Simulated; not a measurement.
## Electronic structure of Co$_{3}$W in real space

Input file:

```
crystal:
  lattice:
    - [3.6202002225, 0.0, 0.0]
    - [0.0, 3.6202002225, 0.0]
    - [0.0, 0.0, 3.6202002225]
  atoms:
    - { symbol: Co, position: [0.5, 0.5, 0.0], spin: -0.25 }
    - { symbol: Co, position: [0.5, 0.0, 0.5], spin: -0.25 }
    - { symbol: Co, position: [0.0, 0.5, 0.5], spin: -0.25 }
    - { symbol: W, position: [0.0, 0.0, 0.0] }
basis:
  ecutwfc: 420
kpoints:
  mp_grid: { grid: [12, 12, 12] }
hamiltonian:
  xc: pbesol
scf:
  occupations: { method: gaussian, width: 0.1 }
output:
  forces: true
  stress: true
  eigenvalues: true
  populations: true
  write_density: true
  write_potential: true
  elf: true
  volumetric_format: npy
magnetization:
  spin_polarized: true
```

Command:

```sh
dft run input.yaml --threads 1 --pin off --max-ram 2560MiB --backend cpu --events-out ev --progress --plain --runs-dir out
```

Below, planes, directions and counts refer to the conventional cell (a = 3.62 Å, b = 3.62 Å, c = 3.62 Å, α = 90.00°, β = 90.00°, γ = 90.00°).

Space group Pm-3m; a structure from a database of computed crystals, not necessarily the ambient phase; changed on purpose from its base cell (volume × 1.06); computed pressure about −16 GPa in this cell; spin-polarised.

The calculation used DFT PBEsol, scalar-relativistic, plane waves, PAW.

Core electrons are frozen (PAW), and the valence fields are smoothed inside the atomic spheres.

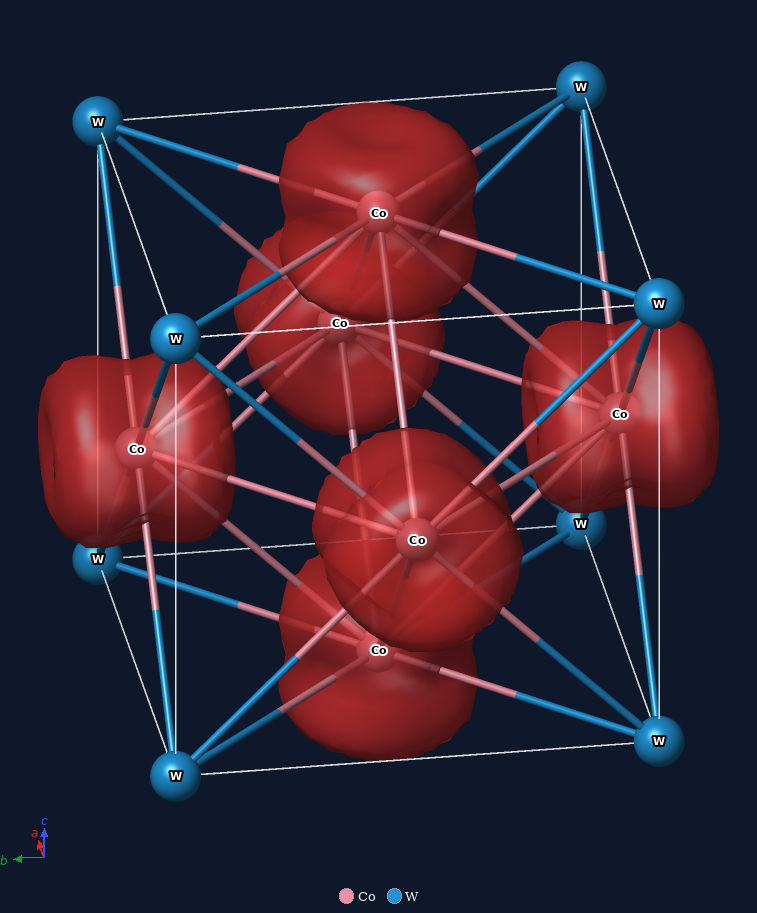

Figure 1. Isosurfaces of the spin density at +0.03 (green) and −0.03 e/Å³ (red), seen at an oblique angle. Sticks mark near contacts.

### Where is the spin, and how is it ordered?

The largest spin moments sit on Co: −0.3 μB (×3) in one cell of 4 atoms, with smaller moments on W (up to +0.10 μB): parallel moments on the main sites in this solution. The cell of the calculation (4 atoms) carries 0.7 μB of net spin moment. Only one sign reaches the isovalue.

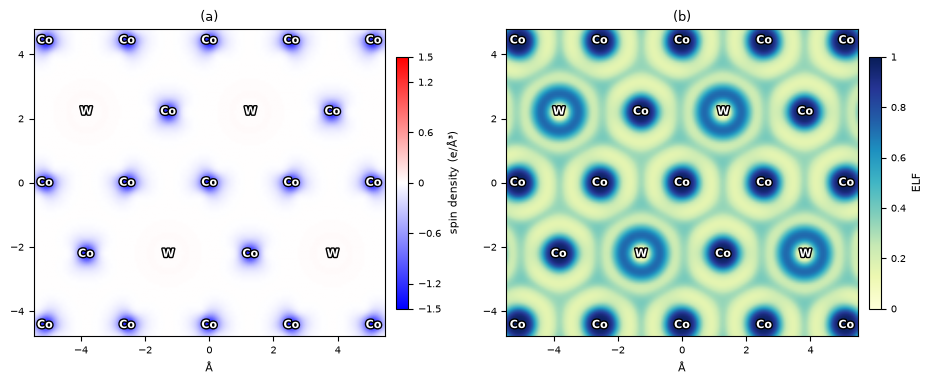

Figure 2. (a) magnetisation density (up minus down); (b) electron localisation function on the (111) plane of the conventional cell.

### What do the fields say about this system?

The plane passes through Co and W nuclei.
Co–Co (2.56 Å): the ELF is about 0.30 at the midpoint.
Co–W (2.56 Å): the ELF is about 0.30 at the midpoint.
The features right at Co and W lie inside the PAW spheres, where the map follows smoothed inner orbitals and isn't to be read closely.

### Metal or insulator at this level of theory?

It is metallic or semimetallic at this level of theory: no gap opens.

A run of the PBEsol single point behind this (4 atoms in its input) took 16 s (wall time) on one thread of Intel Xeon 6975P-C (Granite Rapids), with a peak memory of 0.59 GiB. The host was shared with other jobs. The program was a development build.
